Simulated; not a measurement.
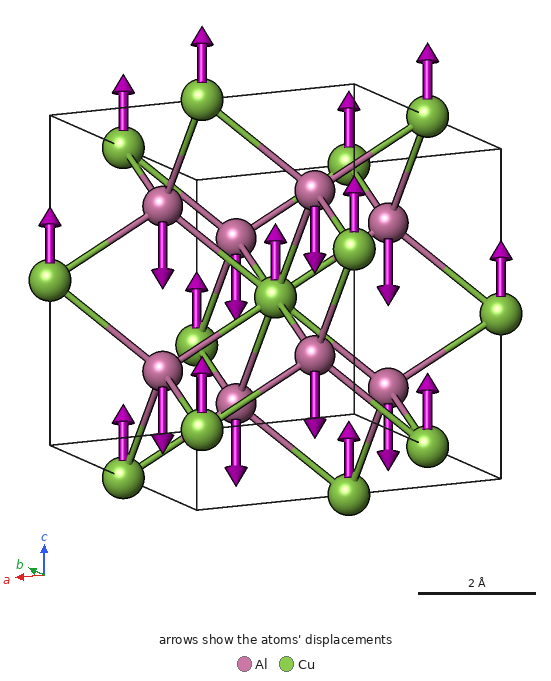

The lowest optical mode of crystalline Al$_{2}$Cu at 1.02 times its rest volume, space group Fm-3m (No. 225), at the zone centre. Displacements are drawn as purple arrows; their common scale and sign are arbitrary. Style: ball-and-stick. Shown: the conventional cell (4 times the calculation's cell), from a free direction. Lengths and directions refer to the drawn axes.

These are results of an electronic-structure code, DFT PBE, scalar-relativistic, plane waves, PAW, not measurements.

The input:
```yaml
crystal:
  lattice:
    - [-2.0588240908, 2.0588240908, 2.9116169517]
    - [2.0588240908, -2.0588240908, 2.9116169517]
    - [2.0588240908, 2.0588240908, -2.9116169517]
  atoms:
    - { symbol: Al, position: [0.75, 0.25, 0.5] }
    - { symbol: Al, position: [0.25, 0.75, 0.5] }
    - { symbol: Cu, position: [0.5, 0.5, 0.0] }
basis:
  ecutwfc: 420
kpoints:
  mp_grid: { grid: [14, 14, 14] }
hamiltonian:
  xc: pbe
scf:
  occupations: { method: fermi_dirac, width: 0.15 }
output:
  eigenvalues: true
phonons:
  method: dfpt
  eigenvectors: true
```

Run as
```bash
dft run input.yaml --threads 1 --pin off --max-ram 3072MiB --backend cpu --events-out ev --progress --plain --runs-dir out
```

The frequencies depend somewhat on the k-mesh and the smearing.

### Is this crystal at a minimum with respect to the drawn distortion?

Yes: this softest mode has a real frequency, and so have all others here. That speaks for this wave vector alone: the rest of the zone isn't judged here. This is the T₁u mode (triply degenerate; one member of the set is drawn) at 246 cm⁻¹, the lowest optical level, infrared-active by symmetry. The Al sublattice moves against the Cu sublattice, along c; the kinetic energy is shared as Al 54 %, Cu 46 %. In this calculation the crystal has no gap, so free carriers would screen its infrared response.

Time and hardware: the PBE phonon run behind this needed 54 s of wall time on one thread of AMD EPYC 7R43 (Zen 3), with a peak memory of 0.93 GiB. The host was shared, so the time is rough. The program was a development build.
